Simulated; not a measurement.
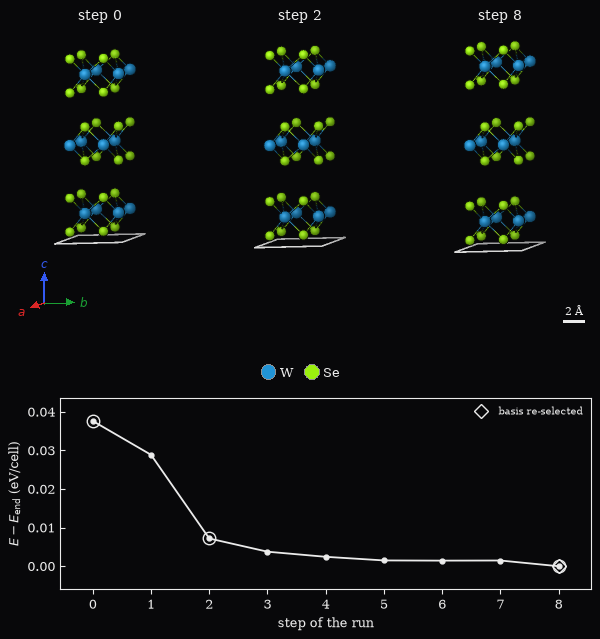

Frames of a relaxation of a crystal of WSe2 (set up in P-6m2), marked on the history of the run. The picture is a ball-and-stick view of the 2 × 2 repeat of the cell, outlined in the plane, without the vacuum, seen slightly off an axis.

All numbers below come from DFT PBE, scalar-relativistic, plane waves, PAW. (plane-wave cutoff 420 eV; k-point mesh 12 × 12 × 1; occupations gaussian; smearing width 0.02 eV; no spin polarisation; cell and atoms relaxed; force threshold 0.005 eV/Å; at most 80 steps)

Question: What happens along the run?

Answer: The largest moves, 0.81 Å, are those of Se atoms. By element the largest moves are Se 0.81 Å, W 0.79 Å. In the plane the drawn cell goes a 6.636 → 6.641 Å (+0.1 %), b 6.636 → 6.641 Å (+0.1 %). Among the contacts that change: Se–W 2.536 → 2.548 Å. The space group stays P-6m2 (No. 187). The energy falls by 37.6 meV per cell of the calculation in 7 accepted moves (8 points after the start). The largest force component goes from 0.29 to under 0.0001 eV/Å. At 1 point the geometry stayed and the basis and grid were re-selected for the new cell (energy shift of 1.5 meV per cell of the calculation at most each time). Energy changes below include the shifts from bases selected anew. From step 0 to 2: Se atoms move most (0.36 Å), energy −30.4 meV per cell of the calculation. From step 2 to 8: W and Se atoms move most (0.45 Å), energy −7.2 meV per cell of the calculation.

```
step  E − E(0), meV/atom  largest force component, eV/Å                      note
   0                0.00                         0.2899                          
   1               -0.97                         0.3509                          
   2               -3.38                         0.0333                          
   3               -3.76                         0.0251                          
   4               -3.91                         0.0180                          
   5               -4.02                         0.0032                          
   6               -4.02                         0.0011                          
   7               -4.02                         0.0001                          
   8               -4.18                         0.0001  same geometry, new basis
```

Limits of the set-up: without a dispersion correction the spacing of layers or molecules that only dispersion holds together is unreliable.

Cost: a run of the PBE cell relaxation behind this (9 atoms in its input) took 2.2 min of wall time on 2 threads of Intel Xeon 6975P-C (Granite Rapids), with a peak memory of 0.88 GiB. Command: `dft run input.yaml --threads 2 --pin off --max-ram 5120MiB --backend cpu --events-out ev --progress --plain --runs-dir out`. The host was shared, so the time is rough. The program was a development build.
